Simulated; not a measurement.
PtSe$_{2}$: several calculations on one system

**1. Vibrations**

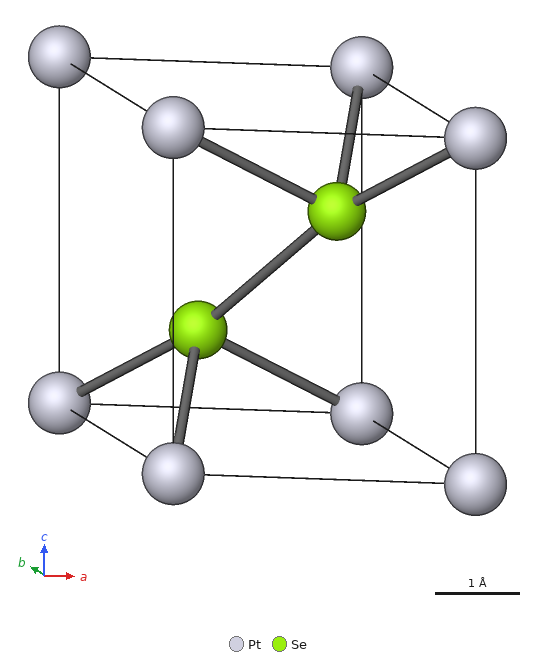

Lattice vibrations of crystalline PtSe2 relaxed at 22 GPa, space group P-3m1 (No. 164), at the zone centre. The picture is a ball-and-stick view of the cell of the calculation, seen from a free direction.

All numbers below come from an electronic-structure code, DFT PBEsol, scalar-relativistic, plane waves, PAW.

Input
```yaml
crystal:
  lattice:
    - [3.6521672697, 0.0, 0.0]
    - [-1.8260836349, 3.1628696344, 0.0]
    - [0.0, 0.0, 4.2754560806]
  atoms:
    - { symbol: Pt, position: [0.0, 0.0, 0.0] }
    - { symbol: Se, position: [0.3333333333, 0.6666666667, 0.2894936884] }
    - { symbol: Se, position: [0.6666666667, 0.3333333333, 0.7105063116] }
basis:
  ecutwfc: 420
kpoints:
  mp_grid: { grid: [12, 12, 8] }
hamiltonian:
  xc: pbesol
scf:
  occupations: { method: fermi_dirac, width: 0.15 }
output:
  eigenvalues: true
phonons:
  method: dfpt
  eigenvectors: true
```

Launched with:
```bash
dft run input.yaml --threads 1 --pin off --max-ram 3072MiB --backend cpu --events-out ev --progress --plain --runs-dir out
```

The frequencies depend somewhat on the k-mesh and the smearing.

**List the optical modes.**

The calculation's cell holds 3 atoms, so there are 6 optical modes, in 4 levels. The optical modes span E_g + A₂u + E_u + A₁g. No level is unstable.

```tsv
level	symmetry	frequency (cm⁻¹)	activity
1	E_g	184	Raman-active
2	A₂u	240	infrared-active
3	E_u	254	infrared-active
4	A₁g	257	Raman-active
```

The crystal is a metal, so free carriers screen the infrared response.

The modes drawn as arrows (one member of each degenerate set):

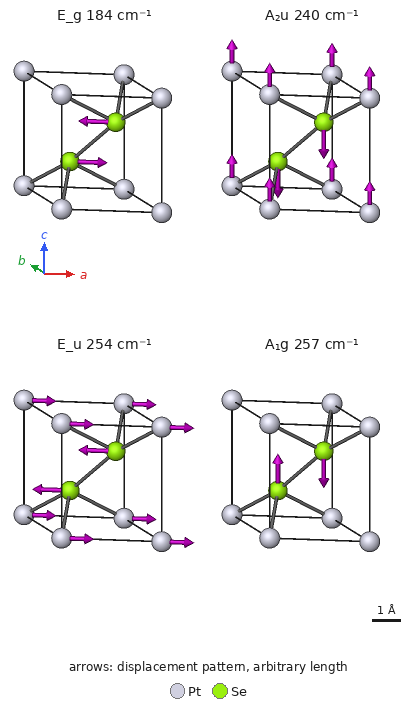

**2. Vibrations**

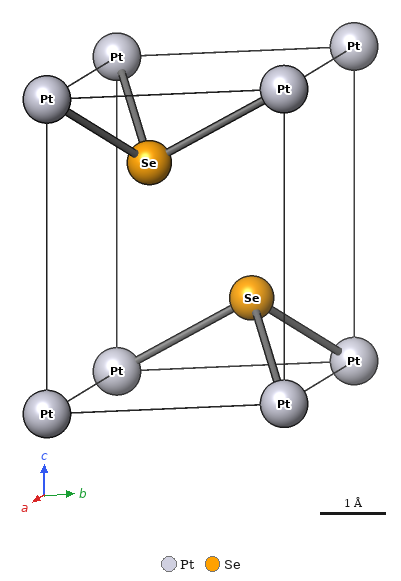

Lattice vibrations of a crystal of PtSe2 at 1.02 times its rest volume, space group P-3m1 (No. 164), at the zone centre. A ball-and-stick model of the cell of the calculation, seen slightly off an axis.

Level of theory: DFT PBEsol, scalar-relativistic, plane waves, PAW. (plane-wave cutoff 420 eV; k-point mesh 12 × 12 × 8; occupations fermi dirac; smearing width 0.15 eV; no spin polarisation)

The frequencies depend somewhat on the k-mesh and the smearing.

### Give the spectrum at this point.

The calculation's cell holds 3 atoms, so there are 6 optical modes, in 4 levels. The optical modes span E_g + A₁g + E_u + A₂u. No level is unstable.

| level | symmetry | frequency (cm⁻¹) | activity |
| --- | --- | --- | --- |
| 1 | E_g | 159 | Raman-active |
| 2 | A₁g | 197 | Raman-active |
| 3 | E_u | 211 | infrared-active |
| 4 | A₂u | 214 | infrared-active |

The crystal is a metal, so free carriers screen the infrared response.

The displacement patterns (one member of each degenerate set):

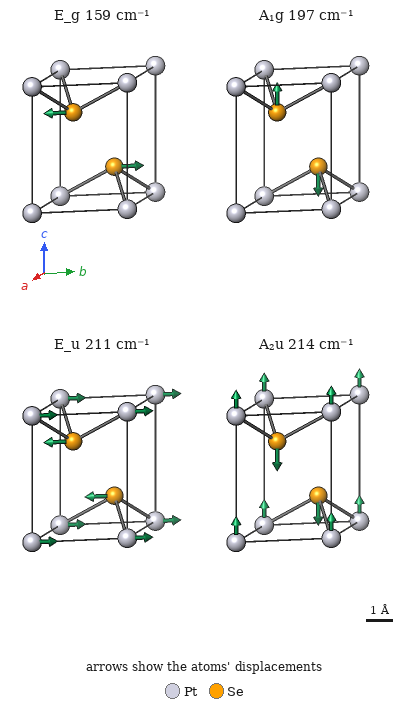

**3. One mode**

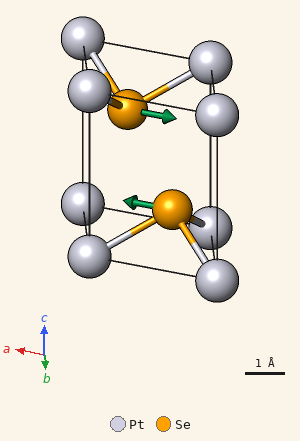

One vibrational mode of crystalline PtSe2 relaxed at 4 GPa at the zone centre. The green arrows are the displacements of the atoms (eigenvector over the root of the mass), of arbitrary overall length and sign. The picture is a ball-and-stick view of the cell of the calculation, seen from a free direction.

Theory: DFT PBE+D3(BJ), scalar-relativistic, plane waves, PAW.

Input
```yaml
crystal:
  lattice:
    - [3.7461166781, 0.0, 0.0]
    - [-1.8730583391, 3.2442322087, 0.0]
    - [0.0, 0.0, 4.638283574]
  atoms:
    - { symbol: Pt, position: [0.0, 0.0, 0.0] }
    - { symbol: Se, position: [0.3333333333, 0.6666666667, 0.2746516144] }
    - { symbol: Se, position: [0.6666666667, 0.3333333333, 0.7253483856] }
basis:
  ecutwfc: 420
kpoints:
  mp_grid: { grid: [12, 12, 10] }
hamiltonian:
  xc: pbe
  dispersion: d3bj
scf:
  occupations: { method: fermi_dirac, width: 0.15 }
output:
  eigenvalues: true
phonons:
  method: dfpt
  eigenvectors: true
```

Run as
```bash
dft run input.yaml --threads 1 --pin off --max-ram 3072MiB --backend cpu --events-out ev --progress --plain --runs-dir out
```

The frequencies depend somewhat on the k-mesh and the smearing.

### What mode is this, and where does it lie in the spectrum?

This is the E_g mode (doubly degenerate; one member of the set is drawn) at 159 cm⁻¹, the lowest optical level, Raman-active by symmetry. The Pt atoms stay at rest; all motion is along a; atoms of one kind move against one another, with no net shift of their sublattice.

**4. One mode**

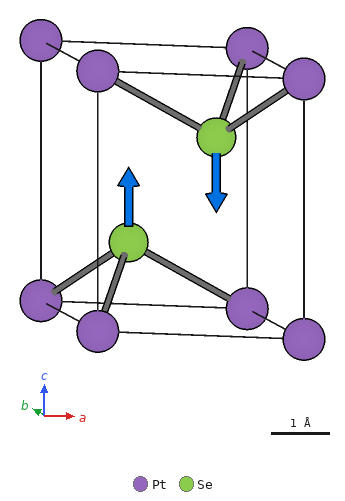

One vibrational mode of crystalline PtSe2 relaxed at 5 GPa at the zone centre. The blue arrows are the displacements of the atoms (eigenvector over the root of the mass), of arbitrary overall length and sign. Style: ball-and-stick. Shown: the cell of the calculation, slightly off an axis.

Level of theory: DFT PBEsol, scalar-relativistic, plane waves, PAW. Settings: plane-wave cutoff 420 eV; k-point mesh 12 × 12 × 8; occupations fermi dirac; smearing width 0.15 eV; target pressure 5 GPa; no spin polarisation.

The frequencies depend somewhat on the k-mesh and the smearing.

Q: Give the symmetry, activity and frequency of this mode.

A: This is the A₁g mode at 216 cm⁻¹, optical level 2 of 4, counted from below, Raman-active by symmetry. The Pt atoms stay at rest; all motion is along c; atoms of one kind move against one another, with no net shift of their sublattice.

**5. Softest mode**

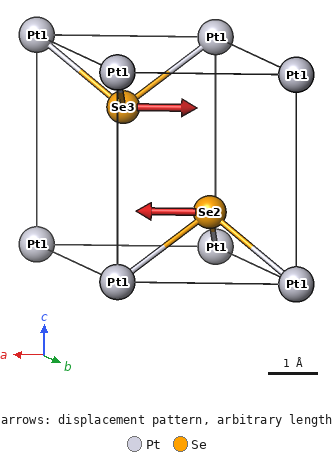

The lowest optical mode of a crystal of PtSe2 relaxed at 11 GPa, space group P-3m1 (No. 164), at the zone centre. The red arrows are the displacements of the atoms (eigenvector over the root of the mass), of arbitrary overall length and sign. A ball-and-stick model of the cell of the calculation, seen from a free direction.

Level of theory: DFT PBEsol, scalar-relativistic, plane waves, PAW. Settings: plane-wave cutoff 420 eV; k-point mesh 12 × 12 × 8; occupations fermi dirac; smearing width 0.15 eV; target pressure 11 GPa; no spin polarisation.

The frequencies depend somewhat on the k-mesh and the smearing.

Question: Is this crystal at a minimum with respect to the drawn distortion?

Answer: Yes: this softest mode has a real frequency, and so have all others here. That speaks for this wave vector alone: the rest of the zone wasn't checked in this run. This is the E_g mode (doubly degenerate; one member of the set is drawn) at 168 cm⁻¹, the lowest optical level, Raman-active by symmetry. The Pt atoms stay at rest; all motion is along a; atoms of one kind move against one another, with no net shift of their sublattice.

**6. Softest mode**

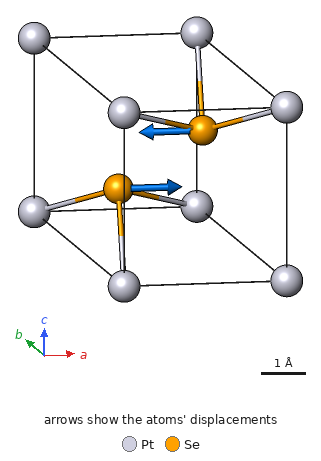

The lowest optical mode of solid PtSe2 at 0.98 times its rest volume, space group P-3m1 (No. 164), at the zone centre. The blue arrows give the relative displacements of the atoms. Style: ball-and-stick. Shown: the cell of the calculation, from a free direction.

These are results of DFT PBEsol, scalar-relativistic, plane waves, PAW, not measurements. (plane-wave cutoff 420 eV; k-point mesh 12 × 12 × 8; occupations fermi dirac; smearing width 0.15 eV; no spin polarisation)

The frequencies depend somewhat on the k-mesh and the smearing.

Q: Is the structure stable against all modes at this point?

A: Yes: this softest mode has a real frequency, and so have all others here. That speaks for this wave vector alone: the rest of the zone wasn't checked in this run. This is the E_g mode (doubly degenerate; one member of the set is drawn) at 159 cm⁻¹, the lowest optical level, Raman-active by symmetry. The Pt atoms stay at rest; all motion is along a; atoms of one kind move against one another, with no net shift of their sublattice.

Wall-clock times: PBE+D3(BJ) phonon run, 2.5 min on one thread of Intel Xeon 6975P-C (Granite Rapids); PBEsol phonon run (5 runs), 2.4 to 2.9 min each on one thread of Intel Xeon Platinum 8488C (Sapphire Rapids). Each time covers all that its run computed. The hosts were shared, so the times are rough. The program was a development build.
